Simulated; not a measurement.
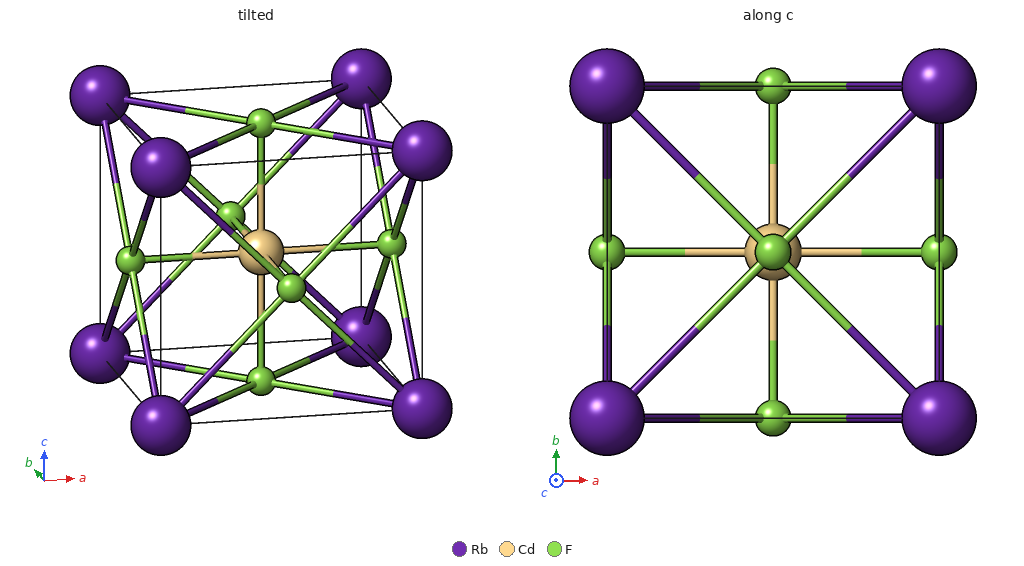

Crystal structure, ball-and-stick style, seen slightly off an axis and along the c axis. The parallelepiped is the conventional unit cell. Cell: a = 4.49 Å, b = 4.49 Å, c = 4.49 Å, α = 90.00°, β = 90.00°, γ = 90.00°.

The initial geometry was a structure listed in the Materials Project. Earlier steps of the study may have refined or changed the cell and positions. It went into a calculation with the program.

> What can be read from this drawing?

The material is RbCdF3. The structure has Pm-3m (No. 221) symmetry and a primitive cubic lattice. This arrangement goes by the name cubic perovskite. In the cell are 1 Rb, 1 Cd, 3 F, which makes 1 formula unit. Rb bonds to twelve F in a cuboctahedral arrangement at about 3.2 Å. The Cd atoms are each bonded to six F in an octahedral arrangement at about 2.2 Å. Around each F lie four Rb and two Cd in a distorted octahedral arrangement (about 3.2 Å to Rb, 2.2 Å to Cd). The bonds build a three-dimensional framework.

The calculation used DFT PBE, scalar-relativistic, plane waves, PAW, with a plane-wave cutoff of 420 eV, a 6×6×6 k-point grid, Gaussian smearing of 0.02 eV, no spin polarisation.

> Predict the gap.

An insulator at this level, with a gap of 3.16 eV, indirect.

> What are the atomic charges by Bader's partition?

Rb +0.90 e; Cd +1.44 e; F -0.78 e.

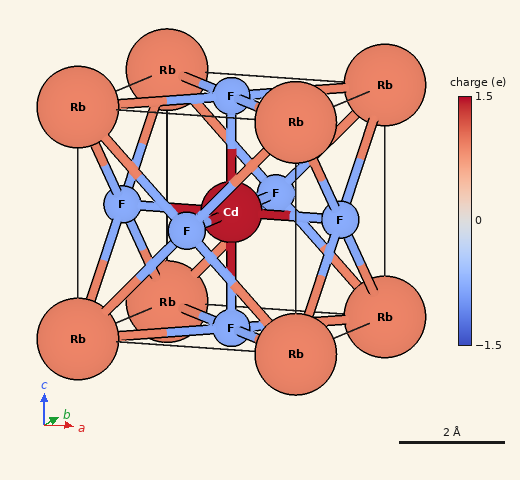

The atoms coloured by those charges. The run's cell of 5 atoms is drawn.

> Is the structure in equilibrium?

Yes. All forces vanish to within 0.01 eV/Å. The pressure is 0.0 GPa, close to zero.

Cost: the PBE single point behind this (5 atoms in its input) took 40 s of wall time on one thread of Arm Neoverse V1. Command: `dft run input.yaml --threads 1 --pin off --max-ram 2560MiB --backend cpu --events-out ev --progress --plain --runs-dir out`. The host was shared, so the time is rough. The program was a development build.
